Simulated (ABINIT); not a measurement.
Run report: NbC, geometry relaxation (part 2 of 2)

Continued. System: NbC (Fm-3m, 2 atoms in the cell). Method: Kohn-Sham DFT of a periodic cell, PBEsol, spin-orbit coupling, PseudoDojo NC FR PBEsol v0.4 stringent, no spin polarisation (ABINIT 10.8.3); cutoff 655.79 eV, 8×8×8 k-mesh, fermi-dirac of 0.05 eV. The structure derives from an entry of the Crystallography Open Database.

Geometry of the input (Å; fractional positions):
```
0.0000  2.2346  2.2346
2.2346  0.0000  2.2346
2.2346  2.2346  0.0000
Nb 0.0000  0.0000  0.0000
C  0.5000  0.5000  0.5000
```

## Output, continued
```
 Cartesian coordinates (xcart) [bohr]
  0.00000000000000E+00  0.00000000000000E+00  0.00000000000000E+00
  4.20949140148753E+00  4.20949140148753E+00  4.20949140148753E+00
 Reduced coordinates (xred)
  0.00000000000000E+00  0.00000000000000E+00  0.00000000000000E+00
  5.00000000000000E-01  5.00000000000000E-01  5.00000000000000E-01
 Cartesian forces (fcart) [Ha/bohr]; max,rms= 0.00000E+00 0.00000E+00 (free atoms)
 -0.00000000000000E+00 -0.00000000000000E+00 -0.00000000000000E+00
 -0.00000000000000E+00 -0.00000000000000E+00 -0.00000000000000E+00
 Gradient of E wrt nuclear positions in reduced coordinates (gred)
  0.00000000000000E+00  0.00000000000000E+00  0.00000000000000E+00
  0.00000000000000E+00  0.00000000000000E+00  0.00000000000000E+00
 Scale of Primitive Cell (acell) [bohr]
  5.95311983067660E+00  5.95311983067660E+00  5.95311983067660E+00
 Real space primitive translations (rprimd) [bohr]
  0.00000000000000E+00  4.20949140148753E+00  4.20949140148753E+00
  4.20949140148753E+00  0.00000000000000E+00  4.20949140148753E+00
  4.20949140148753E+00  4.20949140148753E+00  0.00000000000000E+00
 Unitary Cell Volume (ucvol) [Bohr^3]=  1.49182841828434E+02
 Angles (23,13,12)= [degrees]
  6.00000000000000E+01  6.00000000000000E+01  6.00000000000000E+01
 Lengths [Bohr]
  5.95311983067660E+00  5.95311983067660E+00  5.95311983067660E+00
 Stress tensor in cartesian coordinates (strten) [Ha/bohr^3]
  1.70899072169869E-06  0.00000000000000E+00  0.00000000000000E+00
  0.00000000000000E+00  1.70899072168655E-06  0.00000000000000E+00
  0.00000000000000E+00  0.00000000000000E+00  1.70899072169349E-06
 Total energy (etotal) [Ha]= -6.82666203630033E+01

 Difference of energy with previous step (new-old):
           Absolute (Ha)=-7.49196E-05
           Relative     =-1.09746E-06

--- Iteration: ( 3/50) Internal Cycle: (1/1)
--------------------------------------------------------------------------------

---SELF-CONSISTENT-FIELD CONVERGENCE--------------------------------------------

--- !BeginCycle
iteration_state: {dtset: 1, itime: 3, icycle: 1, }
solver: {iscf: 7, nstep: 80, nline: 4, wfoptalg: 0, }
tolerances: {tolvrs: 1.00E-12, }
...

     iter   Etot(hartree)      deltaE(h)  residm     vres2
 ETOT  1  -68.266620251462    -6.827E+01 7.687E-04 4.457E-04
 ETOT  2  -68.266620202341     4.912E-08 1.205E-04 5.353E-04
 ETOT  3  -68.266620363872    -1.615E-07 1.720E-05 1.208E-05
 ETOT  4  -68.266620367891    -4.020E-09 1.667E-05 4.154E-08
 ETOT  5  -68.266620367901    -9.450E-12 1.143E-04 8.638E-11
 ETOT  6  -68.266620367902    -1.577E-12 2.372E-05 6.859E-13

 At SCF step    6       vres2   =  6.86E-13 < tolvrs=  1.00E-12 =>converged.

 Cartesian components of stress tensor (hartree/bohr^3)
  sigma(1 1)= -1.27628238E-06  sigma(3 2)=  0.00000000E+00
  sigma(2 2)= -1.27628238E-06  sigma(3 1)=  0.00000000E+00
  sigma(3 3)= -1.27628238E-06  sigma(2 1)=  0.00000000E+00

--- !ResultsGS
iteration_state: {dtset: 1, itime: 3, icycle: 1, }
comment   : Summary of ground state results
lattice_vectors:
- [  0.0000000,   4.2092734,   4.2092734, ]
- [  4.2092734,   0.0000000,   4.2092734, ]
- [  4.2092734,   4.2092734,   0.0000000, ]
lattice_lengths: [   5.95281,    5.95281,    5.95281, ]
lattice_angles: [ 60.000,  60.000,  60.000, ] # degrees, (23, 13, 12)
lattice_volume:   1.4915966E+02
convergence: {deltae: -1.577E-12, res2:  6.859E-13, residm:  2.372E-05, diffor: null, }
etotal    :  -6.82666204E+01
entropy   :   0.00000000E+00
fermie    :   5.71427341E-01
cartesian_stress_tensor: # hartree/bohr^3
- [ -1.27628238E-06,   0.00000000E+00,   0.00000000E+00, ]
- [  0.00000000E+00,  -1.27628238E-06,   0.00000000E+00, ]
- [  0.00000000E+00,   0.00000000E+00,  -1.27628238E-06, ]
pressure_GPa:   3.7550E-02
xred      :
- [  0.0000E+00,   0.0000E+00,   0.0000E+00, Nb]
- [  5.0000E-01,   5.0000E-01,   5.0000E-01,  C]
cartesian_forces: # hartree/bohr
- [ -0.00000000E+00,  -0.00000000E+00,  -0.00000000E+00, ]
- [ -0.00000000E+00,  -0.00000000E+00,  -0.00000000E+00, ]
force_length_stats: {min:   0.00000000E+00, max:   0.00000000E+00, mean:   0.00000000E+00, }
...

 Integrated electronic density in atomic spheres:
 ------------------------------------------------
 Atom  Sphere_radius  Integrated_density
    1        2.00000          9.39148808
    2        2.00000          3.98662011

---OUTPUT-----------------------------------------------------------------------

 Cartesian coordinates (xcart) [bohr]
  0.00000000000000E+00  0.00000000000000E+00  0.00000000000000E+00
  4.20927338546873E+00  4.20927338546873E+00  4.20927338546873E+00
 Reduced coordinates (xred)
  0.00000000000000E+00  0.00000000000000E+00  0.00000000000000E+00
  5.00000000000000E-01  5.00000000000000E-01  5.00000000000000E-01
 Cartesian forces (fcart) [Ha/bohr]; max,rms= 0.00000E+00 0.00000E+00 (free atoms)
 -0.00000000000000E+00 -0.00000000000000E+00 -0.00000000000000E+00
 -0.00000000000000E+00 -0.00000000000000E+00 -0.00000000000000E+00
 Gradient of E wrt nuclear positions in reduced coordinates (gred)
  0.00000000000000E+00  0.00000000000000E+00  0.00000000000000E+00
  0.00000000000000E+00  0.00000000000000E+00  0.00000000000000E+00
 Scale of Primitive Cell (acell) [bohr]
  5.95281150946600E+00  5.95281150946600E+00  5.95281150946600E+00
 Real space primitive translations (rprimd) [bohr]
  0.00000000000000E+00  4.20927338546873E+00  4.20927338546873E+00
  4.20927338546873E+00  0.00000000000000E+00  4.20927338546873E+00
  4.20927338546873E+00  4.20927338546873E+00  0.00000000000000E+00
 Unitary Cell Volume (ucvol) [Bohr^3]=  1.49159663804040E+02
 Angles (23,13,12)= [degrees]
  6.00000000000000E+01  6.00000000000000E+01  6.00000000000000E+01
 Lengths [Bohr]
  5.95281150946600E+00  5.95281150946600E+00  5.95281150946600E+00
 Stress tensor in cartesian coordinates (strten) [Ha/bohr^3]
 -1.27628238400998E-06  0.00000000000000E+00  0.00000000000000E+00
  0.00000000000000E+00 -1.27628238402039E-06  0.00000000000000E+00
  0.00000000000000E+00  0.00000000000000E+00 -1.27628238401345E-06
 Total energy (etotal) [Ha]= -6.82666203679024E+01

 Difference of energy with previous step (new-old):
           Absolute (Ha)=-4.89905E-09
           Relative     =-7.17635E-11

--- Iteration: ( 4/50) Internal Cycle: (1/1)
--------------------------------------------------------------------------------

---SELF-CONSISTENT-FIELD CONVERGENCE--------------------------------------------

--- !BeginCycle
iteration_state: {dtset: 1, itime: 4, icycle: 1, }
solver: {iscf: 7, nstep: 80, nline: 4, wfoptalg: 0, }
tolerances: {tolvrs: 1.00E-12, }
...

     iter   Etot(hartree)      deltaE(h)  residm     vres2
 ETOT  1  -68.266620353000    -6.827E+01 8.896E-06 8.143E-05
 ETOT  2  -68.266620344028     8.973E-09 8.216E-06 9.777E-05
 ETOT  3  -68.266620373531    -2.950E-08 1.618E-05 2.209E-06
 ETOT  4  -68.266620374268    -7.363E-10 5.402E-06 7.614E-09
 ETOT  5  -68.266620374269    -1.663E-12 4.863E-06 1.580E-11
 ETOT  6  -68.266620374269     1.990E-13 3.113E-06 1.250E-13

 At SCF step    6       vres2   =  1.25E-13 < tolvrs=  1.00E-12 =>converged.

 Cartesian components of stress tensor (hartree/bohr^3)
  sigma(1 1)= -1.94175543E-08  sigma(3 2)=  0.00000000E+00
  sigma(2 2)= -1.94175543E-08  sigma(3 1)=  0.00000000E+00
  sigma(3 3)= -1.94175543E-08  sigma(2 1)=  0.00000000E+00

--- !ResultsGS
iteration_state: {dtset: 1, itime: 4, icycle: 1, }
comment   : Summary of ground state results
lattice_vectors:
- [  0.0000000,   4.2093666,   4.2093666, ]
- [  4.2093666,   0.0000000,   4.2093666, ]
- [  4.2093666,   4.2093666,   0.0000000, ]
lattice_lengths: [   5.95294,    5.95294,    5.95294, ]
lattice_angles: [ 60.000,  60.000,  60.000, ] # degrees, (23, 13, 12)
lattice_volume:   1.4916957E+02
convergence: {deltae:  1.990E-13, res2:  1.250E-13, residm:  3.113E-06, diffor: null, }
etotal    :  -6.82666204E+01
entropy   :   0.00000000E+00
fermie    :   5.71383489E-01
cartesian_stress_tensor: # hartree/bohr^3
- [ -1.94175543E-08,   0.00000000E+00,   0.00000000E+00, ]
- [  0.00000000E+00,  -1.94175543E-08,   0.00000000E+00, ]
- [  0.00000000E+00,   0.00000000E+00,  -1.94175543E-08, ]
pressure_GPa:   5.7128E-04
xred      :
- [  0.0000E+00,   0.0000E+00,   0.0000E+00, Nb]
- [  5.0000E-01,   5.0000E-01,   5.0000E-01,  C]
cartesian_forces: # hartree/bohr
- [ -0.00000000E+00,  -0.00000000E+00,  -0.00000000E+00, ]
- [ -0.00000000E+00,  -0.00000000E+00,  -0.00000000E+00, ]
force_length_stats: {min:   0.00000000E+00, max:   0.00000000E+00, mean:   0.00000000E+00, }
...

 Integrated electronic density in atomic spheres:
 ------------------------------------------------
 Atom  Sphere_radius  Integrated_density
    1        2.00000          9.39159370
    2        2.00000          3.98663931

---OUTPUT-----------------------------------------------------------------------

 Cartesian coordinates (xcart) [bohr]
  0.00000000000000E+00  0.00000000000000E+00  0.00000000000000E+00
  4.20936658473201E+00  4.20936658473201E+00  4.20936658473201E+00
 Reduced coordinates (xred)
  0.00000000000000E+00  0.00000000000000E+00  0.00000000000000E+00
  5.00000000000000E-01  5.00000000000000E-01  5.00000000000000E-01
 Cartesian forces (fcart) [Ha/bohr]; max,rms= 0.00000E+00 0.00000E+00 (free atoms)
 -0.00000000000000E+00 -0.00000000000000E+00 -0.00000000000000E+00
 -0.00000000000000E+00 -0.00000000000000E+00 -0.00000000000000E+00
 Gradient of E wrt nuclear positions in reduced coordinates (gred)
  0.00000000000000E+00  0.00000000000000E+00  0.00000000000000E+00
  0.00000000000000E+00  0.00000000000000E+00  0.00000000000000E+00
 Scale of Primitive Cell (acell) [bohr]
  5.95294331312812E+00  5.95294331312812E+00  5.95294331312812E+00
 Real space primitive translations (rprimd) [bohr]
  0.00000000000000E+00  4.20936658473201E+00  4.20936658473201E+00
  4.20936658473201E+00  0.00000000000000E+00  4.20936658473201E+00
  4.20936658473201E+00  4.20936658473201E+00  0.00000000000000E+00
 Unitary Cell Volume (ucvol) [Bohr^3]=  1.49169571840872E+02
 Angles (23,13,12)= [degrees]
  6.00000000000000E+01  6.00000000000000E+01  6.00000000000000E+01
 Lengths [Bohr]
  5.95294331312812E+00  5.95294331312812E+00  5.95294331312812E+00
 Stress tensor in cartesian coordinates (strten) [Ha/bohr^3]
 -1.94175542606728E-08  0.00000000000000E+00  0.00000000000000E+00
  0.00000000000000E+00 -1.94175542606728E-08  0.00000000000000E+00
  0.00000000000000E+00  0.00000000000000E+00 -1.94175542572034E-08
 Total energy (etotal) [Ha]= -6.82666203742691E+01

 Difference of energy with previous step (new-old):
           Absolute (Ha)=-6.36668E-09
           Relative     =-9.32619E-11

 At Broyd/MD step   4, gradients are converged :
  max grad (force/stress) = 1.9418E-06 < tolmxf= 2.0000E-05 ha/bohr (free atoms)

================================================================================

 ----iterations are completed or convergence reached----

 Mean square residual over all n,k,spin=   66.744E-10; max=  31.133E-07
 reduced coordinates (array xred) for    2 atoms
       0.000000000000      0.000000000000      0.000000000000
       0.500000000000      0.500000000000      0.500000000000
 rms dE/dt=  0.0000E+00; max dE/dt=  0.0000E+00; dE/dt below (all hartree)
    1       0.000000000000      0.000000000000      0.000000000000
    2       0.000000000000      0.000000000000      0.000000000000

 cartesian coordinates (angstrom) at end:
    1      0.00000000000000     0.00000000000000     0.00000000000000
    2      2.22750086746561     2.22750086746561     2.22750086746561

 cartesian forces (hartree/bohr) at end:
    1     -0.00000000000000    -0.00000000000000    -0.00000000000000
    2     -0.00000000000000    -0.00000000000000    -0.00000000000000
 frms,max,avg= 0.0000000E+00 0.0000000E+00   0.000E+00  0.000E+00  0.000E+00 h/b

 cartesian forces (eV/Angstrom) at end:
    1     -0.00000000000000    -0.00000000000000    -0.00000000000000
    2     -0.00000000000000    -0.00000000000000    -0.00000000000000
 frms,max,avg= 0.0000000E+00 0.0000000E+00   0.000E+00  0.000E+00  0.000E+00 e/A
 length scales=  5.952943313128  5.952943313128  5.952943313128 bohr
              =  3.150161936968  3.150161936968  3.150161936968 angstroms
 Fermi (or HOMO) energy (hartree) =   0.57138   Average Vxc (hartree)=  -0.50160
 Eigenvalues (hartree) for nkpt=  29  k points:
 kpt#   1, nband= 26, wtk=  0.00195, kpt=  0.0000  0.0000  0.0000 (reduced coord)
  -1.47760   -1.47760   -0.63730   -0.63730   -0.55815   -0.55815   -0.55815   -0.55815
   0.07074    0.07074    0.51572    0.51572    0.51572    0.51572    0.51929    0.51929
   0.55805    0.55805    0.56073    0.56073    0.56073    0.56073    0.57990    0.57990
   0.57990    0.57990
      occupation numbers for kpt#   1
   1.00000    1.00000    1.00000    1.00000    1.00000    1.00000    1.00000    1.00000
   1.00000    1.00000    1.00000    1.00000    1.00000    1.00000    1.00000    1.00000
   0.99929    0.99929    0.99697    0.99697    0.99697    0.99697    0.00961    0.00961
   0.00961    0.00961
 prteigrs : prtvol=0 or 1, do not print more k-points.

--- !EnergyTerms
iteration_state     : {dtset: 1, itime: 4, icycle: 1, }
comment             : Components of total free energy in Hartree
kinetic             :  2.20079497746554E+01
hartree             :  7.25258988124493E+00
xc                  : -1.51332438406134E+01
Ewald energy        : -5.71066741503820E+01
psp_core            :  2.28253314569078E+00
local_psp           : -3.52456750749471E+01
non_local_psp       :  7.67613134451035E+00
internal            : -6.82663889198410E+01
'-kT*entropy'       : -2.31454428060917E-04
total_energy        : -6.82666203742691E+01
total_energy_eV     : -1.85762937471199E+03
band_energy         : -3.28986794255236E+00
...

 Cartesian components of stress tensor (hartree/bohr^3)
  sigma(1 1)= -1.94175543E-08  sigma(3 2)=  0.00000000E+00
  sigma(2 2)= -1.94175543E-08  sigma(3 1)=  0.00000000E+00
  sigma(3 3)= -1.94175543E-08  sigma(2 1)=  0.00000000E+00

-Cartesian components of stress tensor (GPa)         [Pressure=  5.7128E-04 GPa]
- sigma(1 1)= -5.71284170E-04  sigma(3 2)=  0.00000000E+00
- sigma(2 2)= -5.71284170E-04  sigma(3 1)=  0.00000000E+00
- sigma(3 3)= -5.71284170E-04  sigma(2 1)=  0.00000000E+00

== END DATASET(S) ==============================================================
================================================================================

 -outvars: echo values of variables after computation  --------
            acell      5.9529433131E+00  5.9529433131E+00  5.9529433131E+00 Bohr
           etotal     -6.8266620374E+01
            fcart     -0.0000000000E+00 -0.0000000000E+00 -0.0000000000E+00
                      -0.0000000000E+00 -0.0000000000E+00 -0.0000000000E+00
            rprim      0.0000000000E+00  7.0710678119E-01  7.0710678119E-01
                       7.0710678119E-01  0.0000000000E+00  7.0710678119E-01
                       7.0710678119E-01  7.0710678119E-01  0.0000000000E+00
           strten     -1.9417554261E-08 -1.9417554261E-08 -1.9417554257E-08
                       0.0000000000E+00  0.0000000000E+00  0.0000000000E+00
           xangst      0.0000000000E+00  0.0000000000E+00  0.0000000000E+00
                       2.2275008675E+00  2.2275008675E+00  2.2275008675E+00
             xred      0.0000000000E+00  0.0000000000E+00  0.0000000000E+00
                       5.0000000000E-01  5.0000000000E-01  5.0000000000E-01
 Calculation completed.
```

## Trajectory as extended XYZ (Å, eV, eV/Å), 4 frames, from step=0 to step=3
```
2
Lattice="0.0000 2.2346 2.2346 2.2346 0.0000 2.2346 2.2346 2.2346 0.0000" Properties=species:S:1:pos:R:3:forces:R:3 step=0 energy=-1857.62734
Nb    0.0000    0.0000    0.0000    0.0000   0.0000   0.0000
C     2.2346    2.2346    2.2346    0.0000   0.0000   0.0000
2
Lattice="0.0000 2.2276 2.2276 2.2276 0.0000 2.2276 2.2276 2.2276 0.0000" Properties=species:S:1:pos:R:3:forces:R:3 step=1 energy=-1857.62937
Nb    0.0000    0.0000    0.0000    0.0000   0.0000   0.0000
C     2.2276    2.2276    2.2276    0.0000   0.0000   0.0000
2
Lattice="0.0000 2.2275 2.2275 2.2275 0.0000 2.2275 2.2275 2.2275 0.0000" Properties=species:S:1:pos:R:3:forces:R:3 step=2 energy=-1857.62937
Nb    0.0000    0.0000    0.0000    0.0000   0.0000   0.0000
C     2.2275    2.2275    2.2275    0.0000   0.0000   0.0000
2
Lattice="0.0000 2.2275 2.2275 2.2275 0.0000 2.2275 2.2275 2.2275 0.0000" Properties=species:S:1:pos:R:3:forces:R:3 step=3 energy=-1857.62937
Nb    0.0000    0.0000    0.0000    0.0000   0.0000   0.0000
C     2.2275    2.2275    2.2275    0.0000   0.0000   0.0000
```

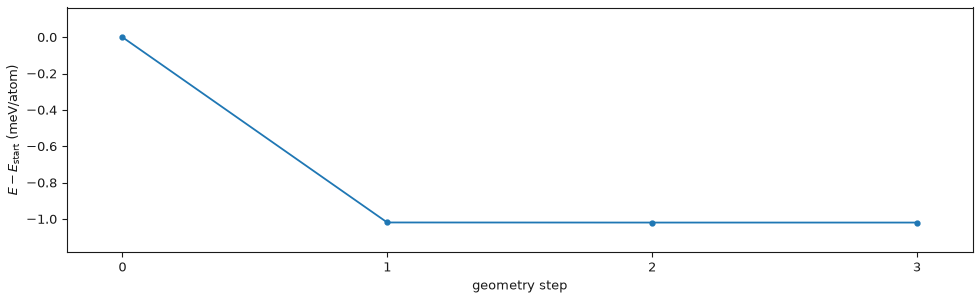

**Figure 1.** Progress of the relaxation, step by step (steps are counted from 0). The atoms keep their places relative to the cell (all moves are under 0.005 Å). The volume changes by −0.9 %, with a = b = c 4.469 → 4.455 Å (−0.3 %). Among the contacts that change: Nb1–C2 2.235 → 2.228 Å. The space group stays Fm-3m (No. 225). After 3 geometry steps the energy has fallen by 1.0 meV per atom. All forces vanish by symmetry, so only the cell relaxes. (Atoms are counted from 1 in the order of the input.)

Time and hardware: the PBEsol cell relaxation with spin-orbit coupling behind this (2 atoms in its input) needed 3.7 min of wall time on one thread of Arm Neoverse V1. The command was `abinit run.abi > log 2>&1`. The host was shared, so the time is rough.
